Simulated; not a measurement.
Start from this file.

```
Ir
1.0
     5.42973    0.00000    0.00000
     0.00000    7.67880    0.00000
     0.00000    0.00000    5.42973
Ir
16
Direct
  0.50000 0.00000 0.52072
  0.50000 0.00000 0.00000
  0.75000 0.75000 0.75000
  0.75000 0.25000 0.25000
  0.25000 0.25000 0.75000
  0.75000 0.25000 0.75000
  0.00000 0.00000 0.50000
  0.50000 0.50000 0.50000
  0.00000 0.50000 0.02072
  0.00000 0.50000 0.50000
  0.25000 0.25000 0.25000
  0.25000 0.75000 0.75000
  0.75000 0.75000 0.25000
  0.25000 0.75000 0.25000
  0.50000 0.50000 0.00000
  0.00000 0.00000 0.00000
```

### What would you see if this were drawn?

The element is iridium. The structure has Imm2 (No. 44) symmetry and a body-centred orthorhombic lattice. The cell holds 16 atoms. The coordination shell of Ir holds twelve Ir in a distorted cuboctahedral arrangement at 2.60 to 2.83 Å. The bonds build a three-dimensional framework.

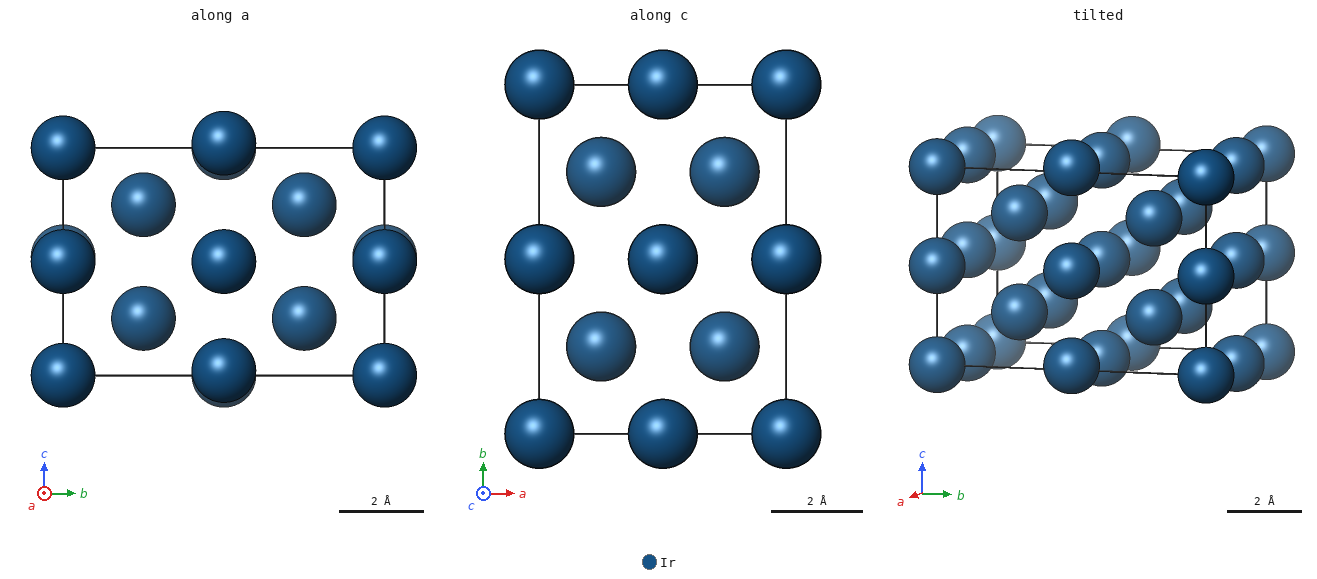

View along the a axis, along the c axis and slightly off an axis, drawn as a spheres-only model. The frame is the conventional unit cell; atoms at its boundary are shown with their periodic copies.

The structure comes from a structure as deposited in the Crystallography Open Database. The cell was then strained or its atoms displaced on purpose. It was run through an electronic-structure code as a DFT input.

At this level of theory the run's own cell isn't at rest (compressed, at 10 GPa and force components up to 1.8 eV/Å), so its distances can differ from those at equilibrium, the more so the softer the solid.

Timing: a run of the PBE single point behind this (8 atoms in its input) took 54 s of wall time on 2 threads of Intel Xeon Platinum 8488C (Sapphire Rapids), with a peak memory of 1.8 GiB. Command: `dft run input.yaml --threads 2 --pin off --max-ram 5120MiB --backend cpu --events-out ev --progress --plain --runs-dir out`. The host was shared with other jobs. The program was a development build.
